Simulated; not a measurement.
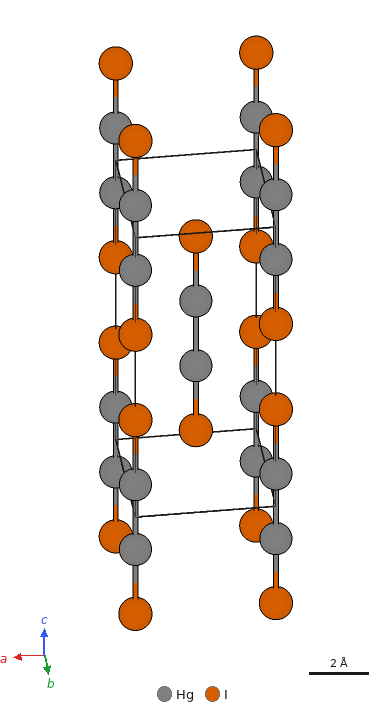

This ball-and-stick model is shown from a general direction. The frame is the conventional unit cell; atoms at its boundary are shown with their periodic copies. Finite groups of bonded atoms are drawn whole.

In words:

It has the composition HgI. The lattice is body-centred tetragonal and the space group I4/mmm (No. 139). The cell comprises 4 formula units: 4 Hg, 4 I. The Hg atoms are each bonded to one I and one Hg in a linear arrangement (about 2.6 Å to I, 2.6 Å to Hg). Each I atom has one Hg at about 2.6 Å around it. The bonds build separate Hg2I2 groups.

The initial geometry was a structure as deposited in the Crystallography Open Database. The cell was then strained or its atoms displaced on purpose. It was run through an electronic-structure code as a DFT input.

At this level of theory the run's own cell isn't at rest (force components up to 1.1 eV/Å), so its distances can differ from those at equilibrium, the more so the softer the solid.

The run behind this (4 atoms in its input) took 4.8 min of wall time on one thread of Arm Neoverse V1, with a peak memory of 1.2 GiB. The host was shared with other jobs. The program was a development build.
